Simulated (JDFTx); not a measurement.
## A series of single points on Nb

System: Nb (Im-3m, 1 atom in the cell).
Method: Kohn-Sham DFT of a periodic cell, PBEsol, PseudoDojo-SR-PBEsol-0.4.1-standard, no spin polarisation (JDFTx 1.7.0 (patched build)).

The 7 runs differ only in the geometry, by an even scaling of the cell at fixed fractional positions. The structure derives from an entry of the Crystallography Open Database.

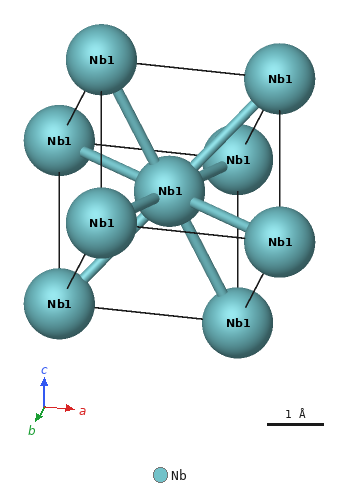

Figure 1. The structure of run 4 (ball-and-stick view of the cell 2 times as large as that of the calculation, set on its symmetry axes, seen at an oblique angle; atoms are numbered from 1 in the order of the input).

**Input of run 4**
```
lattice \
   -3.1444097851     3.1444097851     3.1444097851 \
    3.1444097851    -3.1444097851     3.1444097851 \
    3.1444097851     3.1444097851    -3.1444097851
coords-type Lattice
ion Nb     0.0000000000     0.0000000000     0.0000000000 1

ion-species pseudo/Nb.upf
elec-cutoff 41
elec-ex-corr gga-PBEsol
kpoint-folding 11 11 11
elec-smearing Fermi 0.0018374661
elec-n-bands 12
electronic-SCF nIterations 100 energyDiffThreshold 1e-09
electronic-minimize nIterations 30 energyDiffThreshold 1e-7
forces-output-coords Cartesian

dump-name run.$VAR
dump End Ecomponents EigStats BandEigs Kpoints Forces Stress ElecDensity Dtot KEdensity
```

Command:
```bash
jdftx -c 1 -i Nb.in -o Nb.out
```

Run 3 differs from it as follows:
```diff
-   -3.1444097851     3.1444097851     3.1444097851 \
-    3.1444097851    -3.1444097851     3.1444097851 \
-    3.1444097851     3.1444097851    -3.1444097851
+   -3.1233057277     3.1233057277     3.1233057277 \
+    3.1233057277    -3.1233057277     3.1233057277 \
+    3.1233057277     3.1233057277    -3.1233057277
```

**Results, with one run withheld**

| run | volume per atom (Å³) | free energy per atom, from the lowest run given (meV) | pressure (GPa) |
| --- | --- | --- | --- |
| 1 | 17.322 | 2.46 | 2.97 |
| 2 | 17.691 | 0.00 | −0.89 |
| 3 | 18.060 | ? | ? |
| 4 | 18.428 | 19.94 | −7.70 |
| 5 | 18.797 | 40.99 | −10.67 |
| 6 | 19.165 | 68.58 | −13.37 |
| 7 | 19.534 | 102.11 | −15.83 |

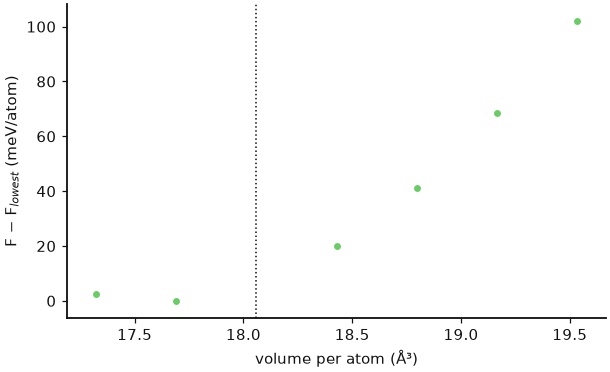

Figure 2. Free energy per atom of the runs given; the dotted line marks run 3.

What should run 3 give?

A cubic polynomial in V^(−2/3) (the Birch–Murnaghan form), fitted to the 6 runs given, misses them by at most 0.04 meV per atom. With x = V^(−2/3) − 0.14316 Å⁻², it reads F = 21.576 − 9560.6 x + 1.0589e+06 x² − 2.4185e+06 x³ (meV per atom). At run 3 it gives 6.07 meV per atom, and the run itself gives 6.05. The slope of the fit gives a pressure −dF/dV of −4.40 GPa there, and the run prints −4.43 GPa. The fit has its minimum at 17.609 Å³ per atom, where V d²F/dV² gives 181 GPa: the bulk modulus at this level, since symmetry fixes the shape and the positions.

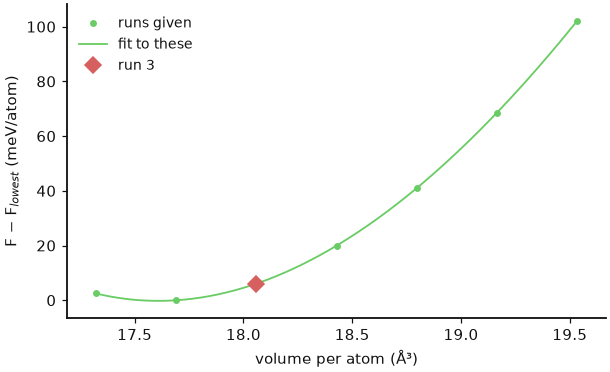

Figure 3. The fit and the withheld run.

**Some lines of the output (run 3)**
```
[...]
unit cell volume = 121.872
     Etot =      -57.4726000127069767
        F =      -57.4731518651755735
	HOMO-LUMO gap: +0.002202
	Optical gap  : +0.003805 at state 6 ( [ +0.000000 +0.090909 +0.090909 ] spin 0 )
```

Cost: 7 timed runs behind this (PBEsol equation of state) took 15 to 30 s of wall time each (median 17 s), on one thread of AMD EPYC 7R43 (Zen 3). The hosts were shared with other jobs.
